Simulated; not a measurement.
TiZnO₃

Space group R-3. The cell comes from a database of computed structures, not from a measurement.

The calculation's input:

```
crystal:
  lattice:
    - [-2.5646001296, 4.4420177256, 0.0]
    - [-5.1292002592, 0.0, 0.0]
    - [-2.5646001296, 1.4806725752, 4.6946236358]
  atoms:
    - { symbol: Ti, position: [0.854398, 0.854398, 0.436806] }
    - { symbol: Ti, position: [0.145602, 0.145602, 0.563194] }
    - { symbol: Zn, position: [0.639324, 0.639324, 0.082028] }
    - { symbol: Zn, position: [0.360676, 0.360676, 0.917972] }
    - { symbol: O, position: [0.9495, 0.563228, 0.263732] }
    - { symbol: O, position: [0.22354, 0.9495, 0.263732] }
    - { symbol: O, position: [0.563228, 0.22354, 0.263732] }
    - { symbol: O, position: [0.0505, 0.436772, 0.736268] }
    - { symbol: O, position: [0.436772, 0.77646, 0.736268] }
    - { symbol: O, position: [0.77646, 0.0505, 0.736268] }
basis:
  ecutwfc: 420
  fft_grid_basis: typed
kpoints:
  mp_grid: { grid: [9, 9, 8] }
hamiltonian:
  xc: pbe
  pseudopotentials: { kind: paw }
scf:
  occupations: { method: gaussian, width: 0.05 }
output:
  forces: true
  stress: true
  eigenvalues: true
  bader: true
  write_density: true
  volumetric_format: npy
  elf: true
```

Launched as:

```sh
dft run input.yaml --threads 1 --pin off --max-ram 3072MiB --backend cpu --events-out ev --progress --plain --runs-dir out
```

The picture shows the conventional cell (a = 5.13 Å, b = 5.13 Å, c = 14.08 Å, α = 90.00°, β = 90.00°, γ = 120.00°).

Theory: DFT PBE, scalar-relativistic, plane waves, PAW.

What will a map of ρ − Σ ρ(atoms) show?

Answer. O–Ti (1.89 Å): Δρ is +0.16 e/Å³ at the midpoint (inside or at the edge of a masked core, so read it with care).
- O–Zn (2.05 Å): Δρ is +0.017 e/Å³ at the midpoint (close to a masked core, so read it with care).
- Ti–Ti (3.02 Å): Δρ is −0.005 e/Å³ at the midpoint.
- Ti–Zn (3.03 Å): Δρ is −0.04 e/Å³ at the midpoint.
- Over the whole cell, outside the masked cores, the largest gain lies at the edge of the masked core of O, and the largest loss lies at the edge of the masked cores of Ti and Zn.
- The rearranged charge, half the integral of |Δρ|, is about 0.28 e an atom.
- Bader charges: Ti +2.22, Zn +1.34 and O −1.18 e.

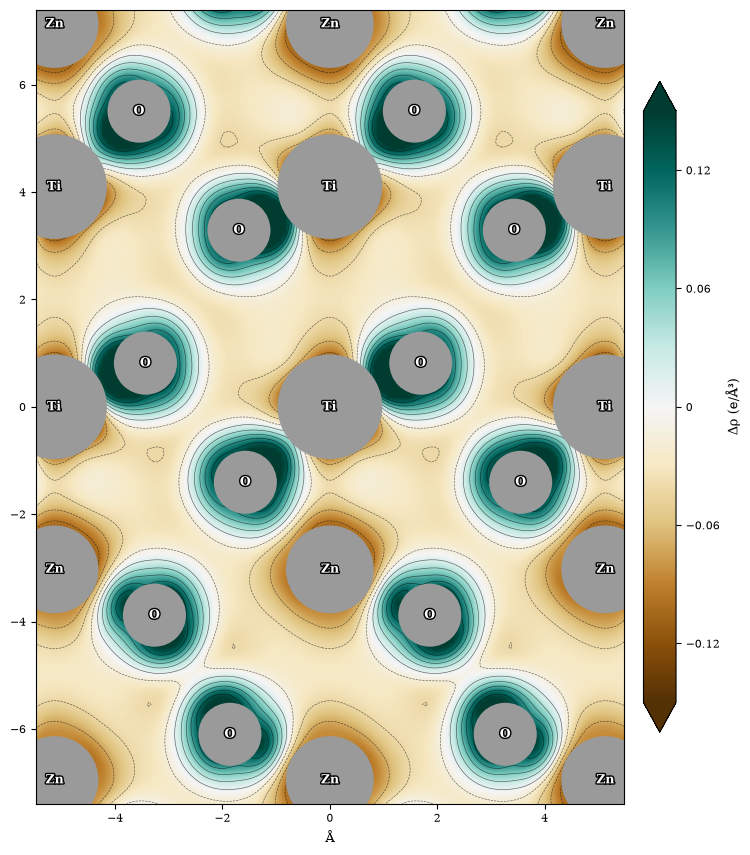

Computed deformation density: a map on the (010) plane of the conventional cell, with grey discs over the atomic cores.

Cores are masked to 1.0 Å (Ti), 0.8 Å (Zn) and 0.6 Å (O).

In a PAW calculation such maps are meaningful between the atoms, not at the nuclei.

The run behind this (10 atoms in its input) took 3.2 min of wall time on one thread of Arm Neoverse V2, with a peak memory of 1.3 GiB. The host was shared, and the program was a development build.
